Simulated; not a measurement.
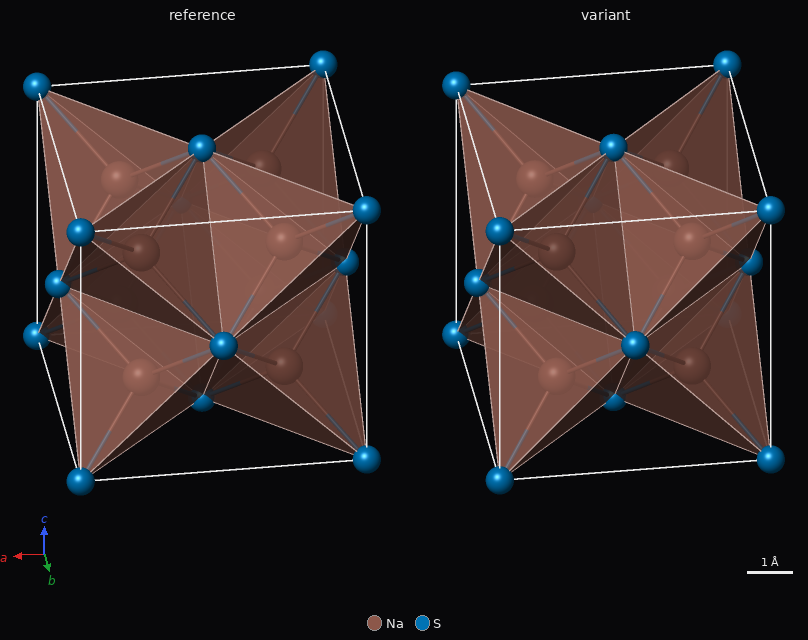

Left: solid Na2S (built on the measured structure type) at its r2SCAN-relaxed geometry. Right: the same structure after one change, at the same scale. The picture is a polyhedral view of the conventional cell (4 times the calculation's cell), seen from a free direction. Lengths and directions refer to the drawn axes.

Theory: DFT, PBE, plane waves, PAW. Settings: plane-wave cutoff 420 eV; k-point mesh 8 × 8 × 8; occupations fermi dirac; smearing width 0.02 eV; no spin polarisation.

Q: What was changed?

A: The cell is strained by −5.3 % along a and none across it (volume −5.3 %). The atoms were relaxed with r2SCAN under that strain, and this is a single point on that geometry.

Q: And its effect?

A: The energy rises by 18.0 meV per atom. Pressure: 0.8 GPa before, 2.7 GPa after. The principal stresses (compression positive) are 4.0 GPa along a and 2.0 GPa across it. All forces vanish by symmetry. Some distances before and after: Na–S 2.819 → 2.770 Å. The space group (tolerance 0.01 Å) goes from Fm-3m (No. 225) to I4/mmm (No. 139).

Of two timed runs behind this (PBE single point; inputs of 3 atoms), the shorter took 1.3 s of wall time and the longer 1.5 s, on 4 threads of Arm Neoverse V1. The hosts were shared, so the times are rough. The program was a development build.
